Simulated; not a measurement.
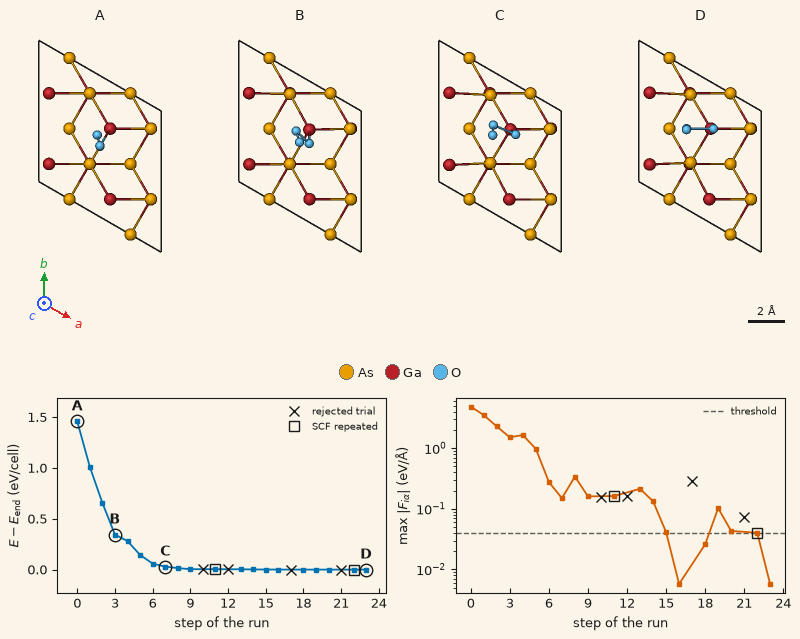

Frames of a constrained relaxation of a slab of composition Ga$_{8}$As$_{8}$O$_{3}$ (cut from the F-43m phase), marked on the history of the run. A ball-and-stick model of the cell of the calculation, outlined in the plane, without the vacuum (origin shifted), seen along the c axis.

Case: 1 O3 a cell, upright, over a bridge Ga-As site. The slab is the (1 1 1) face of GaAs with O3 on it. 8 atoms are held fixed.

Method: DFT PBE+D3(BJ), scalar-relativistic, plane waves, PAW. (plane-wave cutoff 420 eV; k-point mesh 2 × 2 × 1; occupations gaussian; smearing width 0.05 eV; no spin polarisation; dipole correction; atoms relaxed in a fixed cell; force threshold 0.04 eV/Å; at most 100 steps)

### What happens along the run?

After 17 accepted moves (23 points after the start) the energy has fallen by 1.457 eV per cell of the calculation. Largest force component left free by the constraints: 4.8 eV/Å at the start, 0.0057 eV/Å at the end. The line search rejected the trial steps at points 10, 12, 17, 21 of the run, counted from 0. 2 steps only repeated the SCF at the same geometry. The forces were under the threshold at step 16 (counted from 0), but the run went on from there. The largest move is that of an O atom, 1.26 Å within the plane. By element the largest moves are O 1.26 Å, Ga 0.36 Å, As 0.12 Å. The cell doesn't change. Some distances before and after: Ga–O 2.425 → 1.847 Å, O–O 1.234 → 1.637 Å, O–O 1.360 → 1.238 Å, As–Ga 2.702 → 2.618 Å. Among the angles between lasting bonds that change: Ga–As–Ga 103.8° → 116.2°, Ga–As–Ga 103.8° → 115.2°, As–Ga–As 114.5° → 103.2°. The run may lie on a higher electronic state than the lowest, so the end point isn't shown to be the ground-state structure. Cost: 11 min on 4 threads of Arm Neoverse V2, with other jobs on the host, peak memory 3.7 GiB. From step 0 to 3: an O atom moves most (0.55 Å), energy −1.113 eV per cell of the calculation. From step 3 to 7: an O atom moves most (0.64 Å), energy −0.315 eV per cell of the calculation. From step 7 to 23: an O atom moves most (0.53 Å), energy −29.1 meV per cell of the calculation.

Limits of the set-up: the k-point mesh may be coarse for a cell with partly filled bands; the periodic images lie only 8.0 Å apart, so the values are limited by the cell's size.
